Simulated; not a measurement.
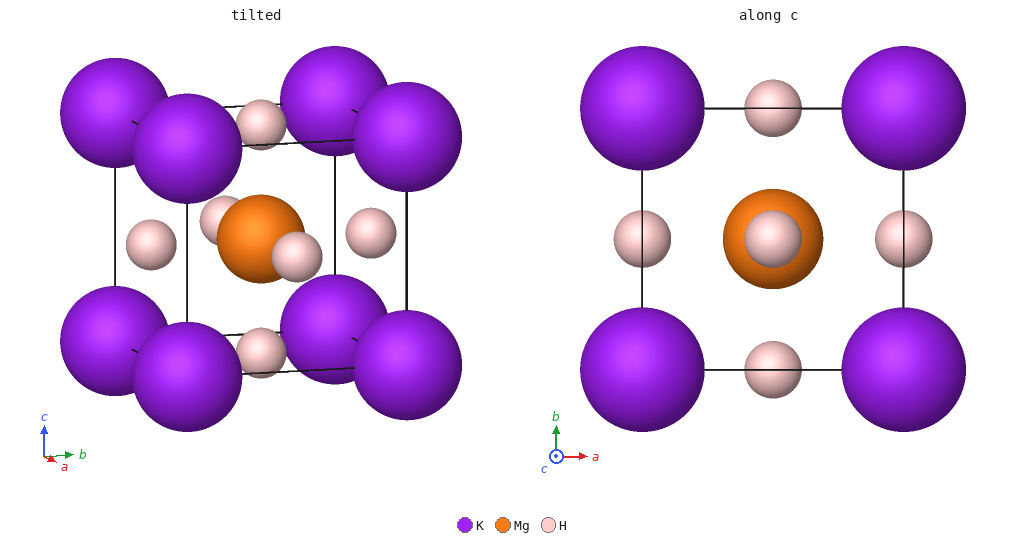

We look at a spheres-only model of the crystal slightly off an axis and along the c axis. The parallelepiped is the conventional unit cell.

What composition does the cell have?

KMgH$_{3}$. The cell holds 1 K, 1 Mg, 3 H, counting shared atoms by their share.

Which space group does it belong to?

Pm-3m (No. 221), with K on 1a, Mg on 1b and H on 3c.

Structure type?

Cubic perovskite.

Origin of the cell: a structure as deposited in the Crystallography Open Database. It is drawn as it came out of a relaxation with DFT PBE, scalar-relativistic, plane waves, PAW.

Time and hardware: the PBE cell relaxation behind this (5 atoms in its input) took 9.7 s (wall time) on one thread of Arm Neoverse N1, with a peak memory of 0.32 GiB. The host was shared, and the program was a development build.
